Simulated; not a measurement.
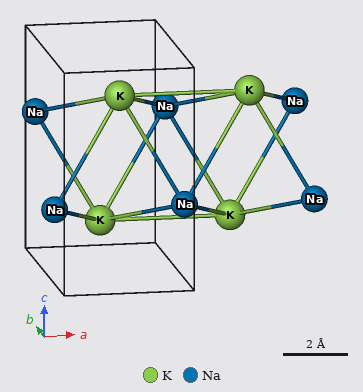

Starting structure of a crystal of KNa (set up in Pmma). A ball-and-stick model of the cell of the calculation, repeated 2 × 1 × 1 with one cell outlined, seen slightly off an axis.

Case: 2 of 4 K sites taken by Na, cell and atoms relaxed.

Method: DFT PBEsol, scalar-relativistic, plane waves, PAW.

Input file:
```yaml
crystal:
  lattice:
    - [2.093989589, 3.6268963587, 0.0]
    - [0.0, 0.0, 6.8237994528]
    - [6.281968767, -3.6268963587, 0.0]
  atoms:
    - { symbol: K, position: [0.5, 0.25, 0.8333333333] }
    - { symbol: Na, position: [1.0, 0.25, 0.3333333333] }
    - { symbol: K, position: [0.5, 0.75, 0.1666666667] }
    - { symbol: Na, position: [1.0, 0.75, 0.6666666667] }
basis:
  ecutwfc: 420
kpoints:
  mp_grid: { grid: [10, 6, 6] }
hamiltonian:
  xc: pbesol
scf:
  occupations: { method: gaussian, width: 0.1 }
output:
  forces: true
  stress: true
  eigenvalues: true
relax:
  adjacent_minimum: "off"
  f_tol: 0.015
  max_steps: 60
  cell: { stress_tol: 0.15 }
```

Launched with:
```bash
dft run input.yaml --threads 1 --pin off --max-ram 2560MiB --backend cpu --events-out ev --progress --plain --runs-dir out
```

> Where does the relaxation end?

The largest moves relative to the cell, 0.22 Å, are those of K1 and K3. K1 goes along −c. Largest moves by element: K 0.22 Å, Na 0.06 Å. The volume changes by +1.3 %, with a 4.188 → 4.402 Å (+5.1 %), b 6.824 → 6.711 Å (−1.6 %), c 7.254 → 7.108 Å (−2.0 %). Near-neighbour distances that change, for instance: K1–K1 4.188 → 4.402 Å, K1–K3 4.182 → 4.379 Å, K1–Na2 4.188 → 4.044 Å, K1–Na2 (another image) 4.188 → 4.318 Å. The space group stays Pmma (No. 51). After 5 accepted moves (6 points after the start) the energy has fallen by 24.5 meV per cell of the calculation. The largest force component goes from 0.093 to 0.0027 eV/Å. The pressure goes from 0.06 to −0.01 GPa. The SCF was repeated once at an unchanged geometry on a basis and grid sized afresh for the cell, which shifted the energy by less than 0.05 meV per cell of the calculation at most. Cost: 2.8 min on 1 thread of Arm Neoverse V1, with other jobs on the host, peak memory 0.64 GiB.

The end point in the same view:

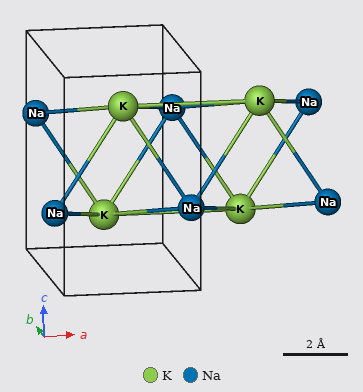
